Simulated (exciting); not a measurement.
# Ag: 7 runs along one coordinate

System: Ag (1 atom in the cell).
Method: Kohn-Sham DFT of a periodic cell, PBEsol, all-electron LAPW+lo, shipped species files, no spin polarisation (exciting sodium).

The 7 runs differ only in the geometry, by an even scaling of the cell at fixed fractional positions. The structure derives from a Materials Project entry.

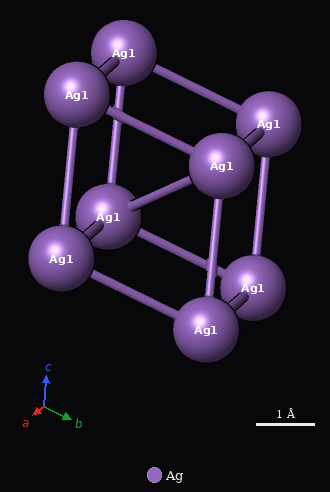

Figure 1. The structure of run 4 (ball-and-stick view of the cell of the calculation, seen slightly off an axis; atoms are numbered from 1 in the order of the input).

### Input of run 4
```
<input>
  <title>Ag</title>
  <structure speciespath="./" tshift="false">
    <crystal scale="1">
      <basevect>-3.128732617141 3.128732617141 3.128732617141</basevect>
      <basevect>3.128732617141 -3.128732617141 3.128732617141</basevect>
      <basevect>3.128732617141 3.128732617141 -3.128732617141</basevect>
    </crystal>
    <species speciesfile="Ag.xml" rmt="2.3">
      <atom coord="0.000000000000 0.000000000000 0.000000000000"/>
    </species>
  </structure>
  <groundstate do="fromscratch" ngridk="11 11 11" rgkmax="9" gmaxvr="14" lmaxapw="10" lmaxmat="10" lmaxvr="8" xctype="GGA_PBE_SOL" stype="Fermi Dirac" swidth="0.00183747" nempty="12" ValenceRelativity="iora*" epsengy="1e-05" epspot="1e-05" maxscl="60" tforce="true" outputlevel="normal"/>
  <properties>
    <chargedensityplot>
      <plot3d>
        <box grid="15 15 15">
          <origin coord="0 0 0"/>
          <point coord="1 0 0"/>
          <point coord="0 1 0"/>
          <point coord="0 0 1"/>
        </box>
      </plot3d>
    </chargedensityplot>
    <elfplot>
      <plot3d>
        <box grid="15 15 15">
          <origin coord="0 0 0"/>
          <point coord="1 0 0"/>
          <point coord="0 1 0"/>
          <point coord="0 0 1"/>
        </box>
      </plot3d>
    </elfplot>
    <exccplot>
      <plot3d>
        <box grid="15 15 15">
          <origin coord="0 0 0"/>
          <point coord="1 0 0"/>
          <point coord="0 1 0"/>
          <point coord="0 0 1"/>
        </box>
      </plot3d>
    </exccplot>
  </properties>
</input>
```

Command:
```bash
OMP_NUM_THREADS=1 exciting_smp
```

Lattice vectors (Å) and fractional positions of run 4:
```
  -1.655654    1.655654    1.655654
   1.655654   -1.655654    1.655654
   1.655654    1.655654   -1.655654
Ag  0.000000  0.000000  0.000000
```

Run 6 has the same physical settings and fractional positions; its lattice vectors (Å) are:
```
  -1.677441    1.677441    1.677441
   1.677441   -1.677441    1.677441
   1.677441    1.677441   -1.677441
```

### Results, with one run withheld

```tsv
run	volume per atom (Å³)	free energy per atom, from the lowest run given (meV)
1	17.065	0.00
2	17.428	6.33
3	17.791	17.47
4	18.154	32.00
5	18.517	49.67
6	18.880	?
7	19.243	94.25
```

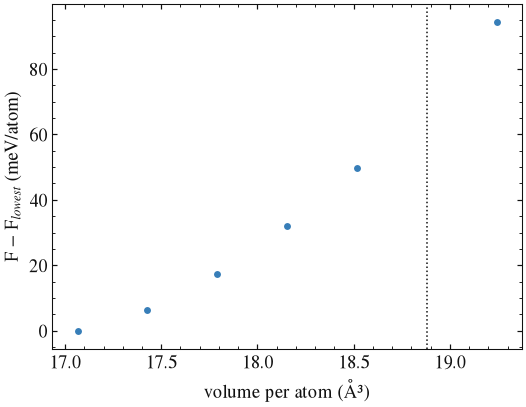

Figure 2. Free energy per atom of the runs given; the dotted line marks run 6.

Estimate the energy of run 6 from the others.

A cubic polynomial in V^(−2/3) (the Birch–Murnaghan form), fitted to the 6 runs given, misses them by at most 0.20 meV per atom. With x = V^(−2/3) − 0.14555 Å⁻², it reads F = 25.642 − 7633.6 x + 5.2304e+05 x² + 6.4719e+05 x³ (meV per atom). At run 6 it gives 70.69 meV per atom, and the run itself gives 70.80. The fit has no minimum inside this range.

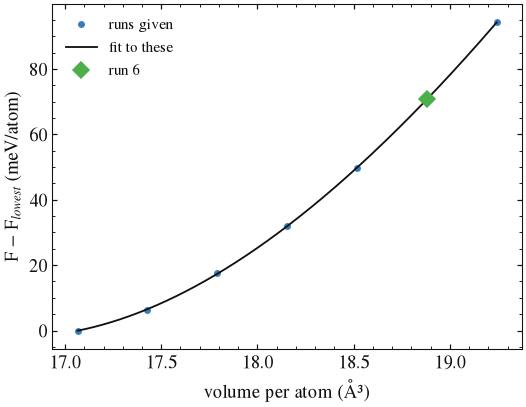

Figure 3. The fit and the withheld run.

### Some lines of the output (run 6)
```
[...]
 DOS at Fermi energy (states/Ha/cell)       :        12.04988358
 Absolute change in total energy   (target) :  0.705220E-03  ( 0.100000E-04)
 Total energy                               :     -5314.79173523
 Fermi energy                               :         0.24532359
 DOS at Fermi energy (states/Ha/cell)       :        12.04991410
 Absolute change in total energy   (target) :  0.137498E-03  ( 0.100000E-04)
 Total energy                               :     -5314.79173898
 DOS at Fermi energy (states/Ha/cell)       :        12.04991727
 Absolute change in total energy   (target) :  0.374398E-05  ( 0.100000E-04)
 Total energy                               :     -5314.79174033
 DOS at Fermi energy (states/Ha/cell)       :        12.04991949
 Absolute change in total energy   (target) :  0.135695E-05  ( 0.100000E-04)
 Total energy                               :     -5314.79174027
 DOS at Fermi energy (states/Ha/cell)       :        12.04991935
```

Wall time of the runs: PBEsol equation of state (6 runs), 44 to 47 s each; PBEsol single point, 69 s. They ran on one thread of Intel Xeon at 2.5 GHz (Skylake/Cascade Lake). This isn't a like-for-like benchmark. The hosts were shared with other jobs, which can slow a run.
